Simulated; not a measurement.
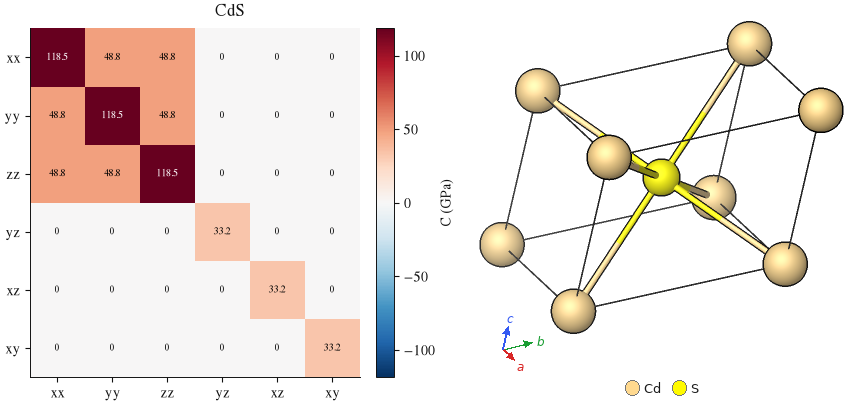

Stiffness matrix in Voigt order for CdS, space group Fm-3m (No. 225). The cell is drawn beside the plot.

All six eigenvalues of the matrix are positive (the least is 33.2 GPa), so the crystal is mechanically stable. Over all directions E runs from 86 to 90 GPa, a ratio of 1.04, so the solid is nearly isotropic. E is 90 GPa along x, y and z alike, and 86 GPa along the body diagonal x + y + z. The Hill averages are K = 72 GPa and G = 34 GPa, Poisson's ratio 0.30; K/G = 2.13.

Calculation: elastic stress-strain coefficients at zero temperature from small strains of the given cell, Voigt order xx yy zz yz xz xy, Cartesian axes of the cell vectors; plane waves with PAW datasets, Γ-centred k mesh. Level: PBE, no spin polarisation.

| setting | value |
| --- | --- |
| wave cutoff | 420 eV |
| k mesh | 12×12×12 |
| occupations | fixed |
| ions | relaxed |
| strain amplitude | 0.002 |

Starting cell:
```xyz
2
Lattice="0.0000 2.7475 2.7475 2.7475 0.0000 2.7475 2.7475 2.7475 0.0000" Properties=species:S:1:pos:R:3 pbc="T T T"
Cd    0.0000    0.0000    0.0000
S     2.7475    2.7475    2.7475
```

Note: a crossing between the sampled k points may be missed.

Timing: the PBE elastic-constant run behind this (2 atoms in its input) took 24 s of wall time on one thread of Intel Xeon Platinum 8488C (Sapphire Rapids), with a peak memory of 0.5 GiB. The command was `dft run input.yaml --threads 1 --pin off --max-ram 2560MiB --backend cpu --events-out ev --progress --plain --runs-dir out`. The host was shared, and the program was a development build.
